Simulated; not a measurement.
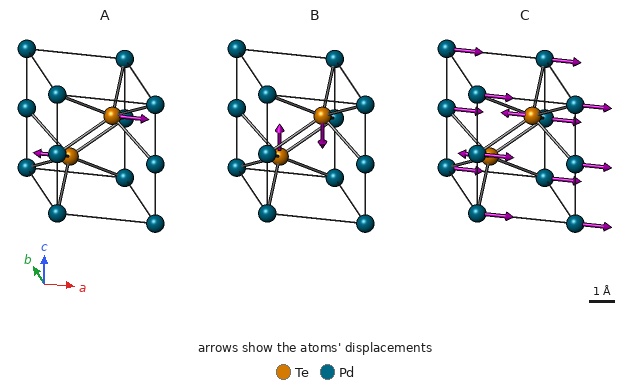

Modes of solid TePd, space group P6₃/mmc (No. 194), at the zone centre (one member of each degenerate set). Displacements are drawn as purple arrows; their common scale and sign are arbitrary. The picture is a ball-and-stick view of the cell of the calculation, seen from a free direction.

The calculation used DFT PBEsol, scalar-relativistic, plane waves, PAW.

The frequencies depend somewhat on the k-mesh and the smearing.

### Give the symmetry species and the selection rules of each.

A is E₂g, Raman-active by symmetry (108 cm⁻¹). B is B₁g, silent by symmetry (neither infrared- nor Raman-active) (126 cm⁻¹). C is E₁u, infrared-active by symmetry (134 cm⁻¹). The crystal has a centre of inversion, so no mode is both. In a metal the free carriers screen the infrared response.

Timing: the PBEsol phonon run behind this took 8 min (wall time) on one thread of Arm Neoverse V2, with a peak memory of 2.8 GiB. The host was shared with other jobs. The program was a development build.
